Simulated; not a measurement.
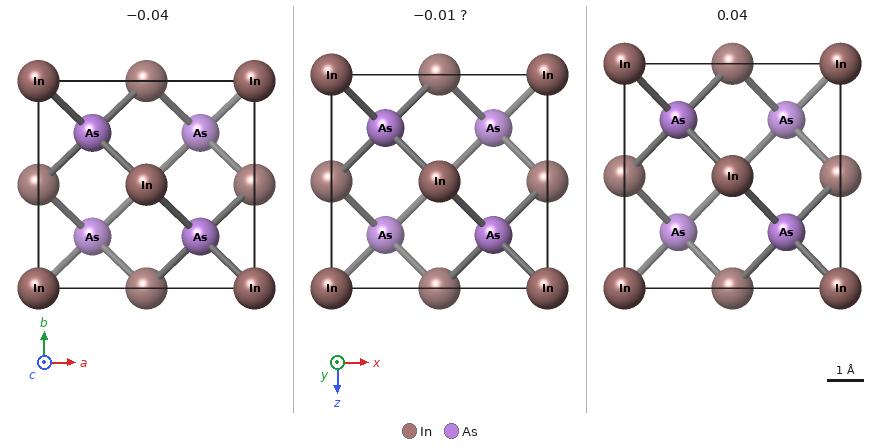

Solid InAs (F-43m): the cell is strained along z alone, with the atoms kept at their fractional coordinates. x, y and z are the Cartesian axes of the input. A ball-and-stick model of the conventional cell (4 times the calculation's cell), seen along the c axis. Lengths and directions refer to the drawn axes.

These are results of DFT PBE, scalar-relativistic, plane waves, PAW, not measurements. Settings: plane-wave cutoff 420 eV; k-point mesh 14 × 14 × 14; occupations gaussian; smearing width 0.15 eV; no spin polarisation. Energies (free energies at the smearing named) are counted from the cell as listed in its source, which wasn't relaxed.

```json
{"strain": "−0.040", "ΔE (meV/atom)": "39.2"}
{"strain": "−0.030", "ΔE (meV/atom)": "27.0"}
{"strain": "−0.020", "ΔE (meV/atom)": "16.4"}
{"strain": "−0.010", "ΔE (meV/atom)": "?"}
{"strain": "0.000", "ΔE (meV/atom)": "0.0"}
{"strain": "0.010", "ΔE (meV/atom)": "−5.9"}
{"strain": "0.020", "ΔE (meV/atom)": "−10.4"}
{"strain": "0.030", "ΔE (meV/atom)": "−13.4"}
{"strain": "0.035", "ΔE (meV/atom)": "−14.4"}
{"strain": "0.040", "ΔE (meV/atom)": "−15.0"}
```

Q: Estimate the missing energy from the other rows, and compare with the calculation.

A: A straight line between the two neighbours gives 8.2 meV/atom. A cubic through the four nearest rows (−0.030, −0.020, 0.000, 0.010) gives, with Lagrange weights, (−0.1667)(27.0) + (0.6667)(16.4) + (0.6667)(0.0) + (−0.1667)(−5.9) = 7.4 meV/atom. The calculation gives 7.4 meV/atom, so the cubic is right to the digits shown and the straight line 0.8 meV/atom too high, as the curve bends upwards here.

The whole profile:

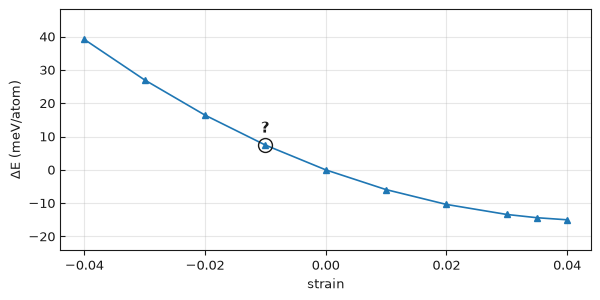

Cost: 10 of the runs behind this (PBE single point; inputs of 2 atoms) needed 8.5 to 13 s of wall time each (median 9.5 s), on one thread of Intel Xeon 6975P-C (Granite Rapids) or Intel Xeon at 2.5 GHz (Skylake/Cascade Lake). Launch command: `dft run input.yaml --threads 1 --pin off --max-ram 2560MiB --backend cpu --events-out ev --progress --plain --runs-dir out`. The hosts were shared with other jobs. The program was a development build.
